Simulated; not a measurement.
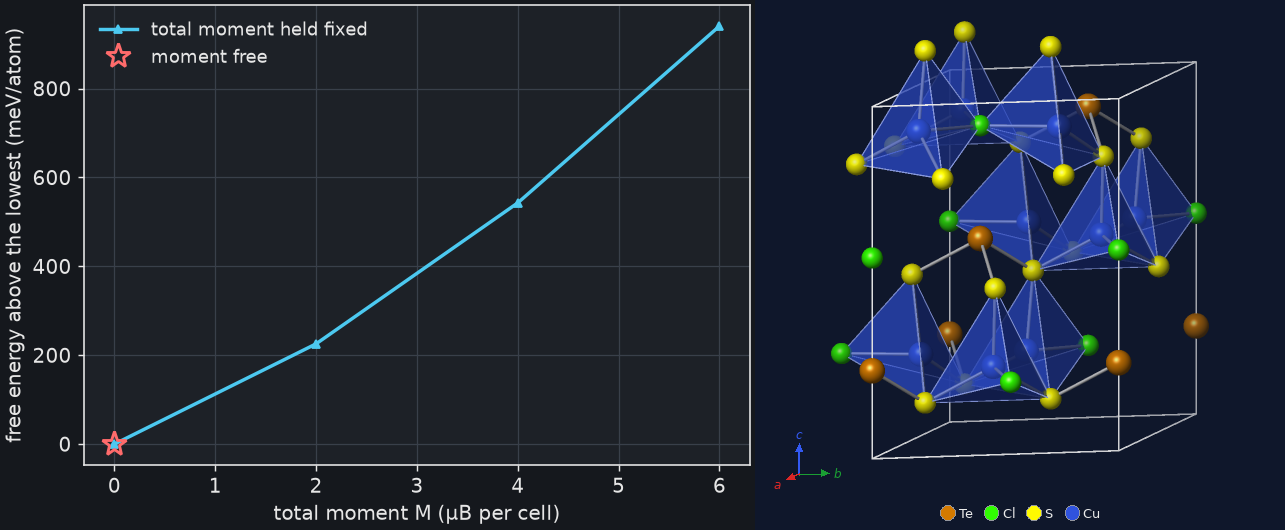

Beside the plot: the structure in its conventional cell.

Fixed-spin-moment scan.
The run: Cu₃TeS₃Cl (R3m, 8 atoms in the cell), by DFT, r2SCAN, PAW, plane waves, scalar-relativistic; cutoff 500 eV, 4×4×4 k-mesh, Gaussian smearing of 0.05 eV, collinear spins.

What does the curve say about the magnetic state?

Among the held moments the energy is lowest at M = 0 μB. The best free run ends at M = 0.0 μB, at or below every held value. Antiparallel orders weren't tried, and these are the states found from these starts; lower ones may exist.

Run times: 6 timed runs behind this (inputs of 8 atoms) took 17 to 95 s of wall time each (median 55 s), on 2 threads (processor not recorded). The program was a development build.
